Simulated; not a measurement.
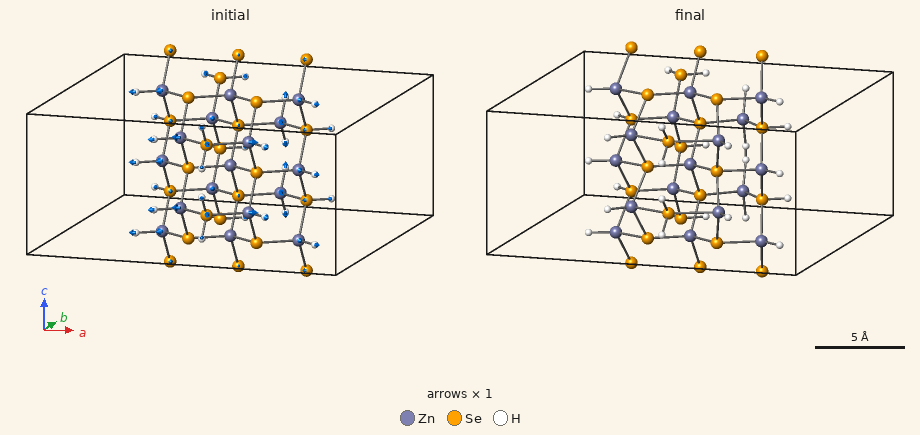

The structure of a wire of composition Zn₇H₁₂Se₇ before (left) and after (right) a relaxation, at one scale. The blue arrows give the displacements (the part carried along by the change of the cell is left out), at their true length.

The picture is a ball-and-stick view of the 2 repeat of the cell, with the vacuum cut short, seen slightly off an axis.

Case: wire along [1 1 0], 14 atoms a period, capped with H.

Level of theory: DFT PBE, scalar-relativistic, plane waves, PAW. Set-up: plane-wave cutoff 420 eV; k-point mesh 1 × 1 × 8; occupations gaussian; smearing width 0.05 eV; no spin polarisation; cell relaxed at fixed a, b, alpha, beta, gamma; force threshold 0.02 eV/Å; at most 45 steps.

**Summarise the run.**

The run was cut off at its time limit before the relaxation converged, so the last structure is only a point on the way. The atom that moves furthest relative to the centre of the atoms is a Zn atom (0.58 Å). Largest moves by element: Zn 0.58 Å, H 0.43 Å, Se 0.34 Å. Along the periodic axis the drawn cell goes c 8.106 → 8.267 Å (+2.0 %). Some distances before and after: H–H 1.522 → 0.802 Å, Se–Zn 2.482 → 2.850 Å, Se–Zn 2.482 → 2.801 Å, Se–Zn 2.482 → 2.712 Å. New near contacts form, among them: H–H (1.52 → 0.80 Å). Bond angles that change, for instance: H–Zn–H 109.5° → 139.1°, Se–Zn–H 109.5° → 134.2°, Zn–Se–Zn 109.5° → 132.6°. After 3 geometry steps the energy has fallen by 2.238 eV per cell of the calculation. The largest force component goes from 1.4 to 1.5 eV/Å. Cost: 4.7 min on 4 threads of Arm Neoverse V2, on a shared host, peak memory 3.6 GiB.
